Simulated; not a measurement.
**SnTe: density, localisation and related maps**

```cif
data_structure
_symmetry_space_group_name_H-M 'P 1'
_symmetry_Int_Tables_number 1
_cell_length_a 3.9047
_cell_length_b 3.9047
_cell_length_c 3.9047
_cell_angle_alpha 90.000
_cell_angle_beta 90.000
_cell_angle_gamma 90.000
_cell_volume 59.53
loop_
_atom_site_label
_atom_site_type_symbol
_atom_site_fract_x
_atom_site_fract_y
_atom_site_fract_z
_atom_site_occupancy
Te1 Te 0.50000 0.50000 0.50000 1
Sn1 Sn 0.00000 0.00000 0.00000 1
```

Space group Pm-3m; a cell that goes back to a database of computed crystals (as listed there, or changed since), not necessarily the ambient phase.

Theory: Kohn-Sham DFT of a periodic cell, PBE, built-in PAW.

Core electrons are frozen (PAW), and the valence fields are smoothed inside the atomic spheres.

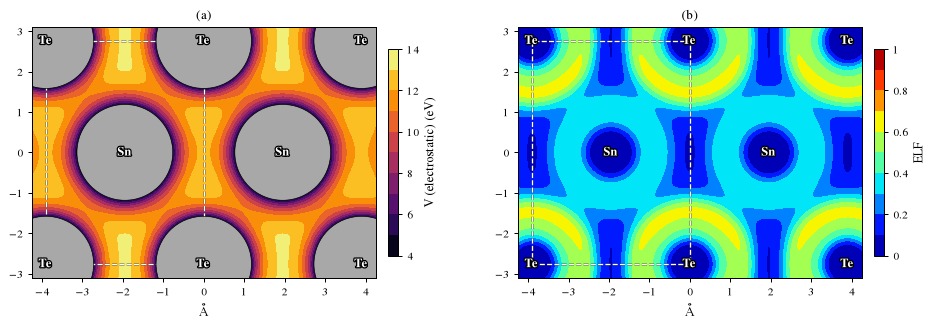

Figure 1. (a) electrostatic potential energy of an electron; (b) electron localisation function on the (011) plane of the conventional cell. Grey discs cover the atomic cores in the potential map.

Describe what can be read from this map.

Answer. Atoms in the plane: Te and Sn.
Sn–Te (3.38 Å): the ELF peaks at about 0.65 in the valence shell of Te, 1.3 Å from its nucleus, and drops to about 0.30 between the two atoms.
Outside the cores the potential energy rises away from the atoms and is highest about 2.0 Å from the nearest atoms; its zero is arbitrary.

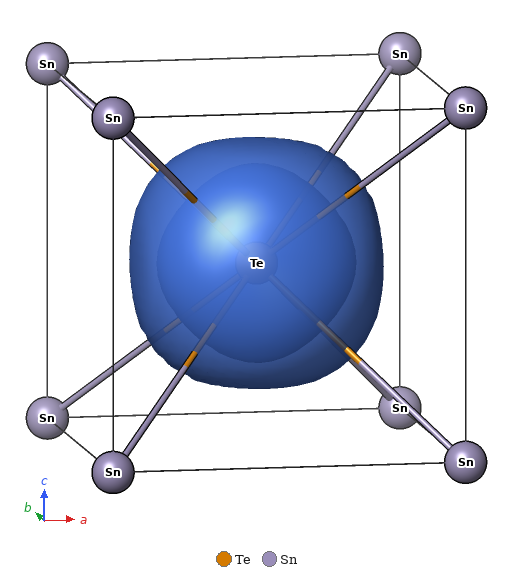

Figure 2. Isosurface of the electron localisation function at 0.55 (blue), seen slightly off an axis. Only the valence region is drawn (cores and ρ < 0.01 e/Å³ removed). Sticks mark near contacts.

What do the ELF domains correspond to?

Answer. The ELF exceeds this value in one region wrapped around Te (its valence shell), counted in one cell of 2 atoms. Any copies at cell faces, edges or corners count once.

Metal or insulator at this level of theory?

Answer. It is metallic or semimetallic at this level of theory: no gap opens.

Cost: the PBE single point behind this (2 atoms in its input) took 1.8 s on 2 threads of Arm Neoverse N1, with a peak memory of 0.32 GiB. Command: `dft run input.yaml --threads 2 --pin off --max-ram 5120MiB --backend cpu --events-out ev --progress --plain --runs-dir out`. The host was shared, so the time is rough. The program was a development build.
